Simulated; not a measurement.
**C: density, localisation and related maps**

```
C
1.0
     2.53880    0.00000    0.00000
    -1.26940    2.19867    0.00000
     0.00000    0.00000    8.29165
C
8
Direct
  0.66667 0.33333 0.84375
  0.33333 0.66667 0.34375
  0.66667 0.33333 0.65625
  0.33333 0.66667 0.15625
  0.00000 0.00000 0.90625
  0.00000 0.00000 0.40625
  0.00000 0.00000 0.59375
  0.00000 0.00000 0.09375
```

Space group P6₃/mmc; not relaxed (largest force 0.3 eV/Å); computed pressure about 23 GPa in this cell.

Computed with Kohn-Sham DFT of a periodic cell, exchange-only PBE, built-in PAW.

The density is the valence pseudo-density of a PAW calculation; it isn't the true density close to the nuclei.

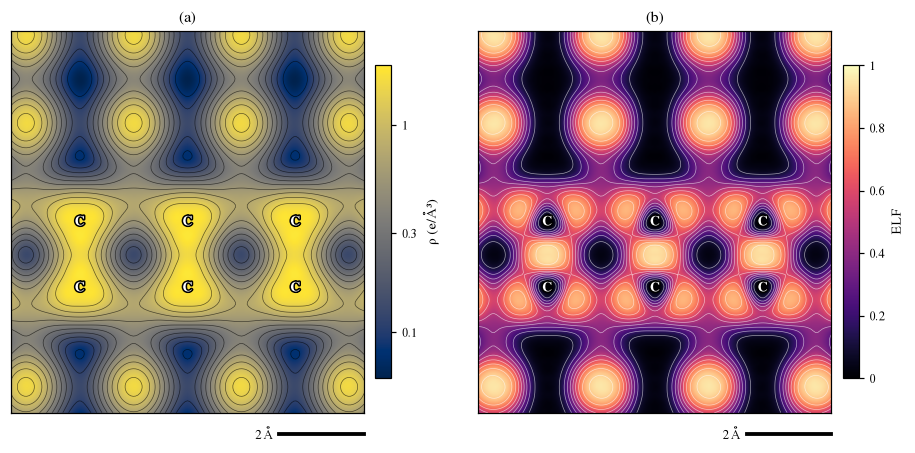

Figure 1. (a) valence electron density; (b) electron localisation function on the (100) plane of the conventional cell.

### Describe what can be read from this map.

- Atoms in the plane: C.
- Atoms just off the plane (C, 0.7 Å away) can leave unmarked features too.
- C–C (1.55 Å): the density is about 1.6 e/Å³ at the midpoint; the ELF peaks at about 0.95 between the atoms (a covalent bond).
- Between the atoms the lowest density in this plane is 0.06 e/Å³.

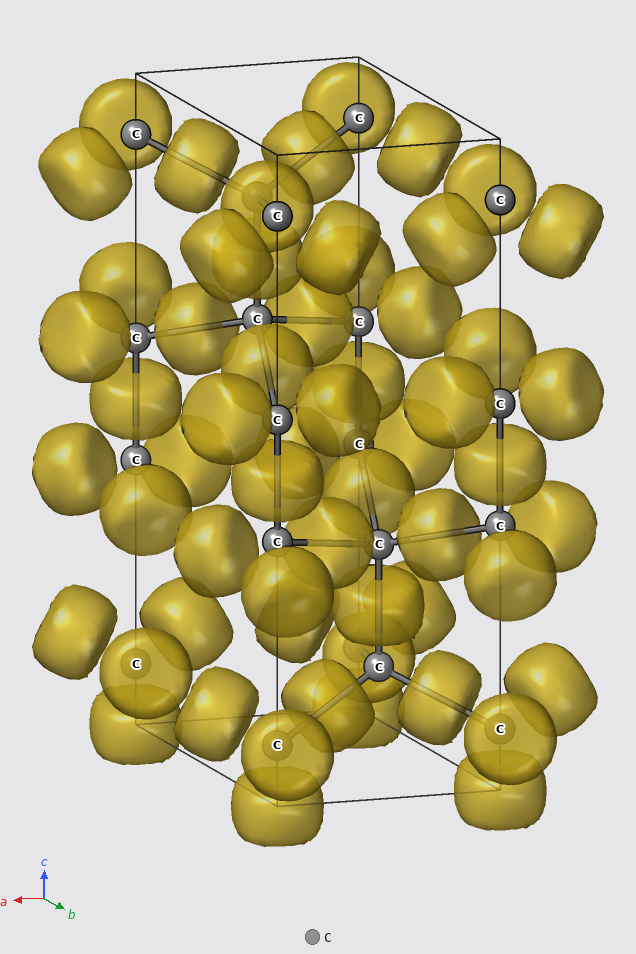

Figure 2. Isosurface of the electron localisation function at 0.7 (yellow), seen at an oblique angle. Only the valence region is drawn (cores and ρ < 0.01 e/Å³ removed). Sticks mark near contacts.

### What do the ELF domains correspond to?

The ELF exceeds this value in 16 regions between bonded C–C atoms (shared pairs), counted in one cell of 8 atoms. Regions shared between cells count once.

### Metal or insulator at this level of theory?

It is gapped, with a Kohn–Sham gap of 4.7 eV at the computed k-points (the band edges may lie off the mesh, which would make the gap smaller).

Time and hardware: the run behind this (8 atoms in its input) needed 2.3 s (wall time) on 2 threads of Arm Neoverse V1, with a peak memory of 0.33 GiB. Launch command: `dft run input.yaml --threads 2 --pin off --max-ram 5120MiB --backend cpu --events-out ev --progress --plain --runs-dir out`. The host was shared with other jobs. The program was a development build.
